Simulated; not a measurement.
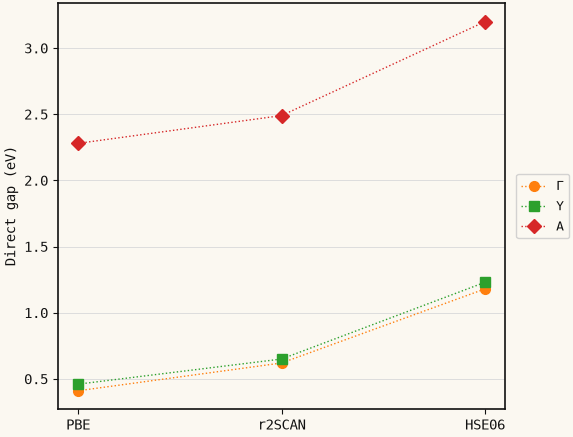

Direct gap at each named k point, by several methods on one cell of Bi₂MoO₆, space group Cmce (No. 64), 18 atoms in the primitive cell, relaxed with r2SCAN; a = 8.74 Å, b = 8.74 Å, c = 5.39 Å, α = 90.00°, β = 90.00°, γ = 144.17°. All runs are without spin-orbit coupling and carry no moments. In reduced coordinates of the cell that was run, Y is (−0.5, 0.5, 0) and A is (0.276, 0.276, 0.5). The cell is at 5 GPa in PBE. The smallest gap is indirect or lies off these points.

| method | program | Γ (eV) | Y (eV) | A (eV) |
| --- | --- | --- | --- | --- |
| PBE | unnamed code | 0.41 | 0.46 | 2.28 |
| r2SCAN | unnamed code | 0.62 | 0.65 | 2.49 |
| HSE06 | unnamed code | 1.18 | 1.23 | 3.20 |

> One method is left out: PBE0. Predict its row. It was run as: PBE0, built-in PAW set, 4×4×4 k mesh, 420 eV cutoff, fixed occupations.

PBE0 keeps the long-range exact exchange that HSE06 screens off, so it lies above HSE06, here by 0.67 eV at Γ. PBE0 gives 1.85 eV at Γ, 1.91 eV at Y and 3.92 eV at A, which is +1.44 eV from PBE at Γ.

> Does PBE0 open these direct gaps by one amount over PBE?

The shifts are +1.44 eV at Γ, +1.45 eV at Y and +1.64 eV at A, and at points that aren't plotted +1.81 eV (Z), +1.80 eV (S), +1.62 eV (R), +1.71 eV (T) and +1.73 eV (X): over the named points that both runs hold, a spread of 0.37 eV on a mean of 1.65 eV, so one shift describes them only roughly.

> How do the methods rank at Γ?

From low to high: PBE 0.41, r2SCAN 0.62, HSE06 1.18, PBE0 1.85 eV.

Settings. PBE: built-in PAW set, 6×6×6 k mesh, 420 eV cutoff, Fermi-Dirac smearing of 0.02 eV. r2SCAN: built-in PAW set, 6×6×6 k mesh, 500 eV cutoff, fixed occupations. HSE06: built-in PAW set, 4×4×4 k mesh, 420 eV cutoff, fixed occupations.

The cell comes from a database of computed structures, and whether it is the stable form of this composition wasn't checked. Spin-orbit coupling is left out, which matters for Bi. r2SCAN, HSE06 and PBE0: the PAW data sets were made with another functional. HSE06 and PBE0: the k mesh is thin for exact exchange. Over all k points computed the smallest gap is 0.29 eV in PBE, 0.46 eV in r2SCAN, 1.01 eV in HSE06 and 1.69 eV in PBE0. In reduced coordinates of the cell that was run, Z is (0, 0, 0.5), S is (0, 0.5, 0), R is (0, 0.5, 0.5), T is (−0.5, 0.5, 0.5) and X is (0.276, 0.276, 0).

Wall times with 18 atoms in the input: PBE band structure, 12 s; r2SCAN single point, 13 s; HSE06 single point, 3.6 min; PBE0 single point, 3.7 min. They ran on one NVIDIA H100 GPU, with 2 threads of AMD EPYC 7R13 (Zen 3). This isn't a like-for-like benchmark. The hosts were shared with other jobs. The program was a development build.
